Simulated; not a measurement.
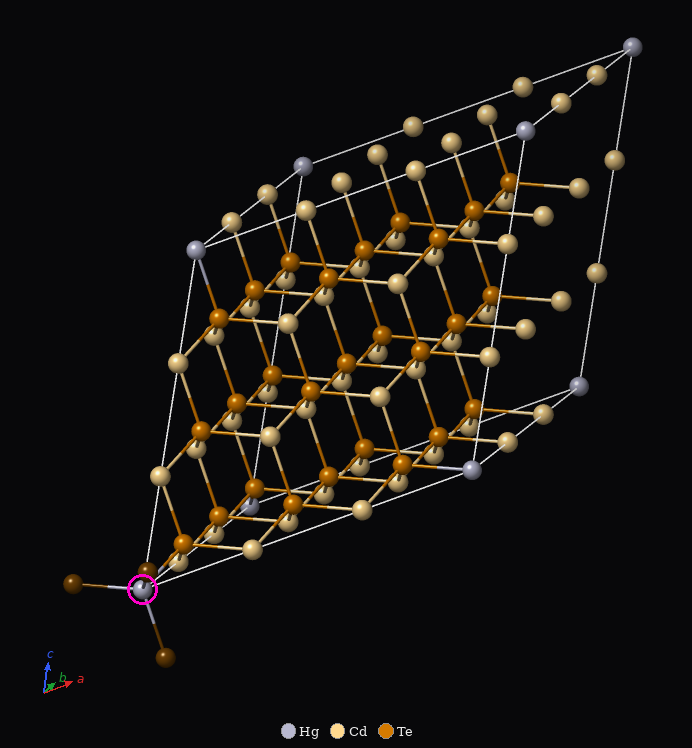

Drawn in the ball-and-stick manner and seen slightly off an axis. The simulation cell is drawn as a box. The neighbours of the ringed atom that lie outside the box are added in fainter colours.

The box has a = 13.322 Å, b = 13.322 Å, c = 13.322 Å, α = 60.00°, β = 60.00°, γ = 60.00°.

The composition is Cd$_{26}$HgTe$_{27}$.

> What lattice type does the structure have?

Face-centred cubic.

> What is the environment of the ringed atom?

It is the only mercury atom in the cell, bonded to four Te in a tetrahedral arrangement at about 2.7 Å.

> What does the coordination shell of Cd look like?

Four Te in a tetrahedral arrangement at about 2.7 Å.

> Describe the bonded network.

The bonds build a three-dimensional framework.

It derives from a structure as deposited in the Crystallography Open Database, repeated into a supercell with a point defect put in. The atoms were relaxed in a fixed cell with DFT, PBE, plane-wave PAW, scalar-relativistic, frozen cores.

At this level of theory the cell isn't at rest (compressed, at 8 GPa), so its distances can differ from those at equilibrium, the more so the softer the solid.

Cost: the run behind this (54 atoms in its input) took 4.2 min on 4 threads of Intel Xeon Platinum 8259CL (Skylake/Cascade Lake), with a peak memory of 6 GiB. Launch command: `dft run input.yaml --threads 4 --pin off --max-ram 8192MiB --backend cpu --events-out ev --progress --plain --runs-dir out`. The host was shared with other jobs. The program was a development build.
